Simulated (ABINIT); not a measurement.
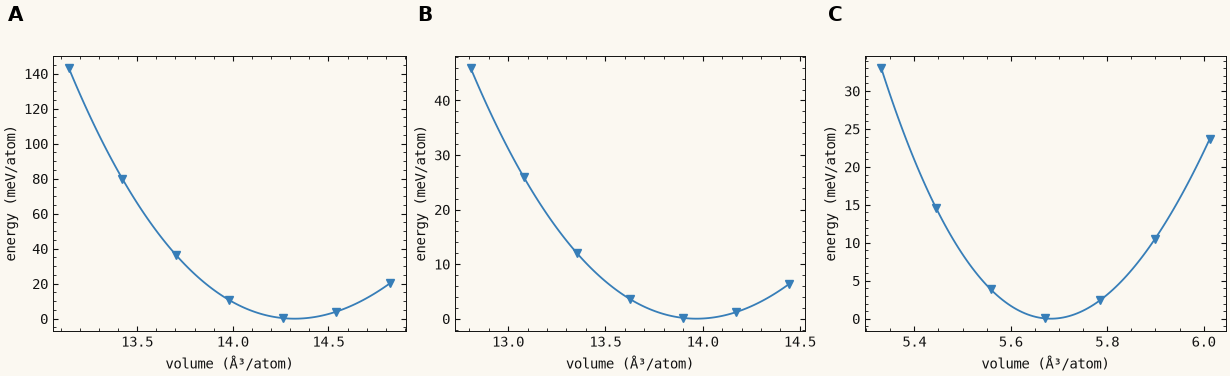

Each panel shows the energy against volume for one of these solids: BAs, F-43m (No. 216); C, Fd-3m (No. 227); Os, P6_3/mmc (No. 194).

Calculation (ABINIT 10.8.3): plane-wave DFT, no spin polarisation; energies at scaled volumes of the given cell, shape and fractions fixed, counted from the fit's minimum, third-order Birch-Murnaghan fit. Level: PW91.

Match the panels to the solids.

A is Os (energy from 0 meV/atom to 143 meV/atom, V0 14.32 Å³/atom, B0 399 GPa); B is BAs (energy from 0.16 meV/atom to 45.89 meV/atom, V0 13.97 Å³/atom, B0 132 GPa); C is C (energy from 0.06 meV/atom to 32.99 meV/atom, V0 5.683 Å³/atom, B0 437 GPa).

For BAs, limits of the calculation: pressures at fixed basis lie under the slope of the energies.

For C, limits of the calculation: pressures at fixed basis lie under the slope of the energies.

For Os, limits of the calculation: pressures at fixed basis lie under the slope of the energies; shape and atomic fractions are frozen while scaling, which makes layered, chain and framework solids too stiff.

Cost: 3 timed runs behind this (PW91 equation of state; inputs of 2 atoms) took 45 to 62 s of wall time each, on one thread of various Arm Neoverse and Intel Xeon processors. Launch command: `abinit run.abi > log 2>&1`. The hosts were shared, so the times are rough.
